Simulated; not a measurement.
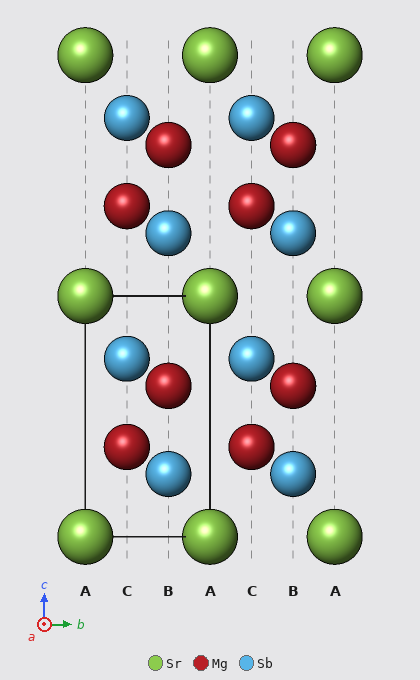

Projection along an edge of the hexagonal mesh, stacking direction c upwards. The dashed lines mark the three columns A (0, 0), B (1/3, 2/3) and C (2/3, 1/3). The sequence starts with the first layer at or above the cell's origin.

SrMg₂Sb₂ (space group P-3m1, No. 164). Coordinates: coordinates from a relaxation at fixed volume with the program, DFT r2SCAN, scalar-relativistic, plane waves, PAW.

Q: Give the sequence of layers in one repeat, with element and column.

A: Sr(A) – Sb(B) – Mg(C) – Mg(B) – Sb(C) (five layers in 8.04 Å).

Q: How are the Sb layers alone stacked?

A: Sb layers alone: BC, the hexagonal close-packed type.

Q: Which positions between or in the Sb layers do the other atoms fill?

A: Mg: two tetrahedral sites; Sr: one octahedral site, counted in one hexagonal cell.

The r2SCAN fixed-volume relaxation behind this (5 atoms in its input) took 81 s of wall time on one thread of Intel Xeon Platinum 8488C (Sapphire Rapids). The host was shared, so the time is rough. The program was a development build.
